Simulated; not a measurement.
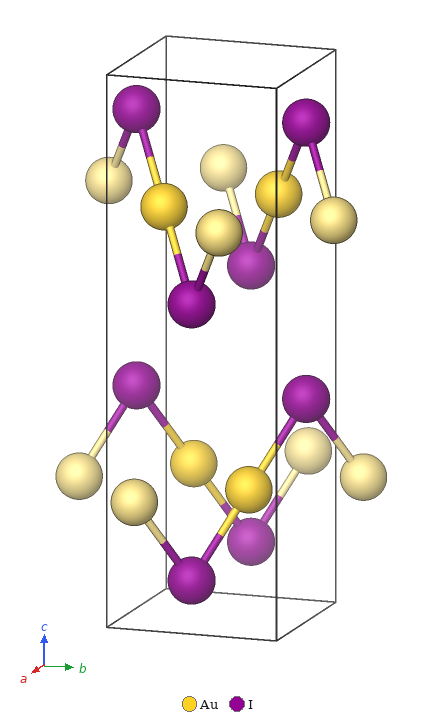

Ball-and-stick representation of a periodic structure, projected slightly off an axis. The conventional unit cell is outlined; an atom on or near a face, edge or corner is repeated at each equivalent position. Bonded atoms from the next cells complete the picture, in fainter colours. Cell: a = 4.34 Å, b = 4.34 Å, c = 13.71 Å, α = 90.00°, β = 90.00°, γ = 90.00°.

About the cell: it is a structure as deposited in the Crystallography Open Database, scaled to 99.6 % of the listed volume, and it is unrelaxed. A calculation with the program used it as input.

**Describe the crystal.**

The solid is AuI. Symmetry: P4_2/ncm (No. 138), primitive tetragonal lattice. The cell comprises 4 formula units: 4 Au, 4 I. Au is coordinated by two I in a linear arrangement at about 2.6 Å. Each I atom has two Au in a bent arrangement at about 2.6 Å around it. The bonds build AuI chains.

All computed values are from DFT, PAW plane waves, PBE. Settings: a basis cut at 420 eV, k-grid 6×6×2, Fermi-Dirac smearing of 0.018 eV, no spin polarisation.

**Does it come out as a metal, or with a gap?**

A semiconductor at this level, with a gap of 1.60 eV on the k-mesh.

**Predict the Bader charges.**

Au 0.00 e; I 0.00 e.

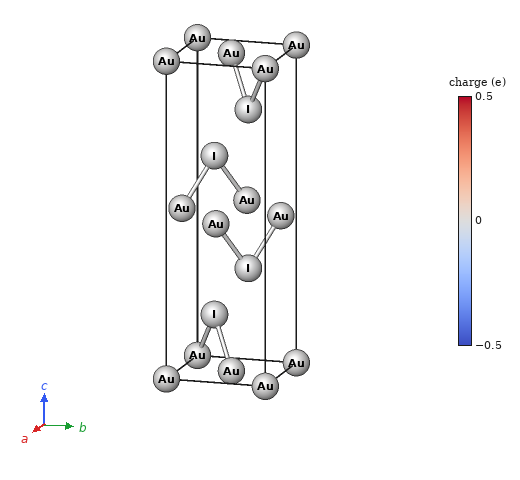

The atoms coloured by those charges. The run's cell of 8 atoms is drawn, so axes and origin can differ from the first picture.

**Are forces and stress small enough to call this relaxed?**

No. The largest force is 0.45 eV/Å, on I. The pressure is 2.8 GPa, so the cell would expand.

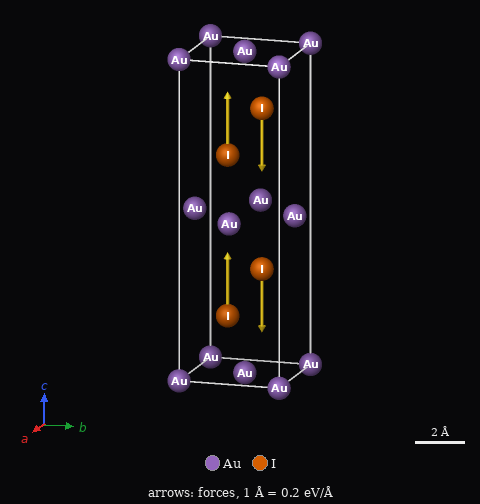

The forces as arrows. The run's cell of 8 atoms is drawn, so axes and origin can differ from the first picture.

Cost: the run behind this (8 atoms in its input) needed 2.3 min (wall time) on one thread (processor not recorded). The program was a development build.
